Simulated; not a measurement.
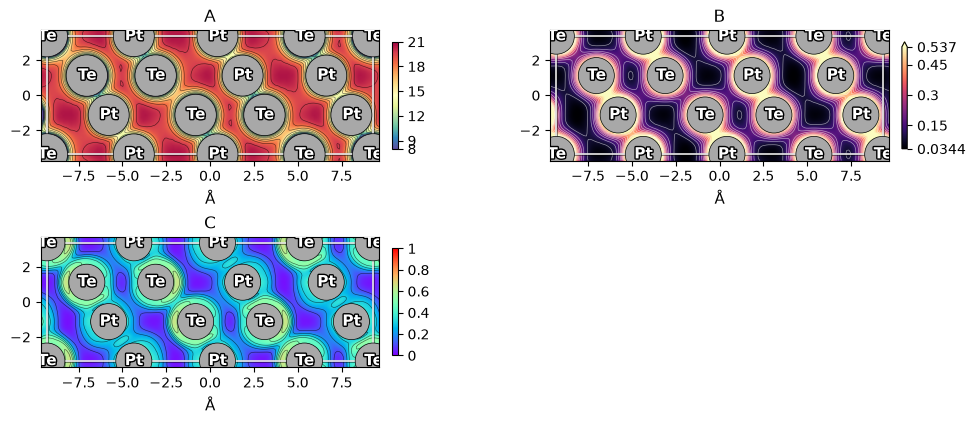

TePt: 3 fields on the (110) plane of the conventional cell, with unlabelled colour scales. Grey discs cover the atomic cores.

Space group R-3m; changed on purpose from its base cell (volume × 0.91, shape and atoms relaxed); computed pressure about 10 GPa in this cell.

Level of theory: DFT PBE+D3(BJ), scalar-relativistic, plane waves, PAW.

Which field does each panel show? The fields are: electron localisation function, electrostatic potential energy of an electron and valence pseudo-density.

Answer. Panel A: electrostatic potential energy of an electron (low next to the atoms, rising into the space between them). Panel B: valence pseudo-density. Panel C: electron localisation function. From the grid: Te–Pt (2.57 Å): ρ is about 0.58 e/Å³ halfway; the ELF is about 0.45 at the midpoint. Te–Te (3.20 Å): the density is about 0.21 e/Å³ at the midpoint; the ELF is about 0.35 at the midpoint.

Timing: the PBE+D3(BJ) fixed-volume relaxation behind this (4 atoms in its input) took 2.6 min on one thread of AMD EPYC 7R13 (Zen 3). The host was shared with other jobs. The program was a development build.
